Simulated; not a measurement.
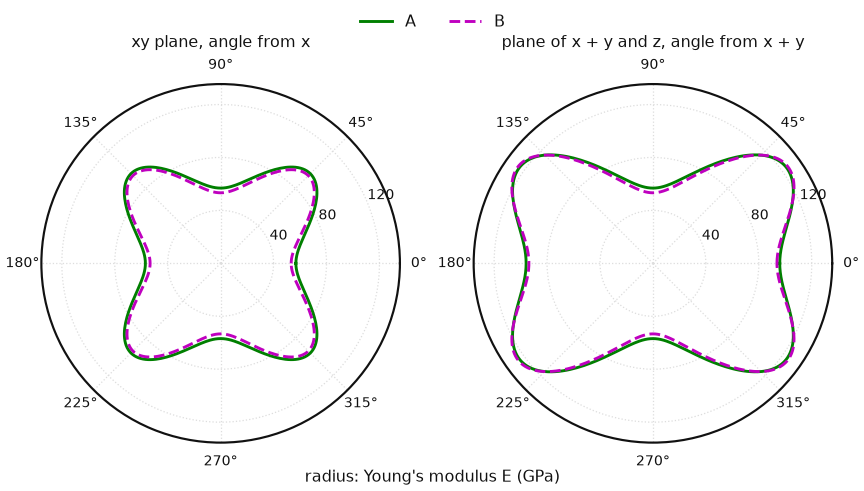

The figure compares two calculations of the directional Young's modulus. The first is for ZnS, space group F-43m (No. 216).

The given structure:
```
CELL_PARAMETERS angstrom
0.00000 2.60429 2.60429
2.60429 0.00000 2.60429
2.60429 2.60429 0.00000
ATOMIC_POSITIONS crystal
Zn 0.00000 0.00000 0.00000
S 0.75000 0.75000 0.75000
```

Calculation: elastic stress-strain coefficients at zero temperature from small strains of the given cell, Voigt order xx yy zz yz xz xy, Cartesian axes of the cell vectors; plane waves with PAW datasets, Γ-centred k mesh. Level: PBEsol, no spin polarisation.

- wave cutoff: 420 eV
- k mesh: 10×10×10
- occupations: fixed
- ions: relaxed
- strain amplitude: 0.002

In the second, the cell is expanded by 5.0 % in volume, to 18.55 Å³/atom.

Which of A and B is the second calculation, and what did the change do?

A. The bulk modulus falls from 112.8 to 92.0 GPa (−18 %), the shear modulus rises from 32.8 to 34.3 GPa (+4.6 %), the least Young's modulus over all directions rises from 53.3 to 56.9 GPa (+6.8 %) and the largest hardly changes (125.4 and 124.2 GPa). The shift of the bulk modulus amounts to a pressure derivative K′ = −d ln K/d ln V of 4.17.

Of two timed runs behind this (PBEsol elastic-constant; inputs of 2 atoms), the shorter took 2.2 min of wall time and the longer 2.4 min, on one thread of AMD EPYC 7R43 (Zen 3). Launch command: `dft run input.yaml --threads 1 --pin off --max-ram 3072MiB --backend cpu --events-out ev --progress --plain --runs-dir out`. The hosts were shared with other jobs. The program was a development build.
